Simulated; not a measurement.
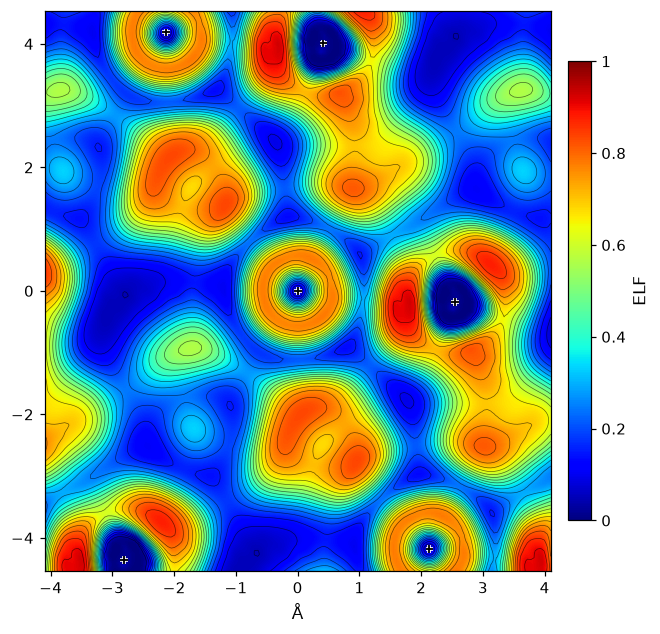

The electron localisation function on a plane through atoms (crosses mark nuclei in the plane).

Level of theory: DFT PBEsol, scalar-relativistic, plane waves, PAW.

Candidates:
A. NbP₂, a = 8.82 Å, b = 3.24 Å, c = 7.49 Å, α = 90.00°, β = 118.94°, γ = 90.00°. Space group C2/m; a cell that goes back to a database of computed crystals (as listed there, or changed since), not necessarily the ambient phase.
B. C, a = 3.55 Å, b = 3.55 Å, c = 3.55 Å, α = 90.00°, β = 90.00°, γ = 90.00°. Space group Fd-3m.
C. AlCu₃, a = 5.77 Å, b = 5.77 Å, c = 5.77 Å, α = 90.00°, β = 90.00°, γ = 90.00°. Space group Fm-3m; a cell that goes back to a database of computed crystals (as listed there, or changed since), not necessarily the ambient phase; computed without spin polarisation.

Q: Which candidate gave the map?

A: Candidate A: NbP₂ on the (110) plane of the conventional cell, which holds Nb and P. Nb–P (2.56 Å): the ELF peaks at about 0.95 in the valence shell of P, 0.7 Å from its nucleus, and is about 0.50 at the midpoint.

Time and hardware: 3 timed runs behind this (PBEsol cell relaxation; inputs of 2 to 6 atoms) took 2 to 90 s of wall time each, on one thread of various AMD EPYC and Intel Xeon processors. The hosts were shared with other jobs. The program was a development build.
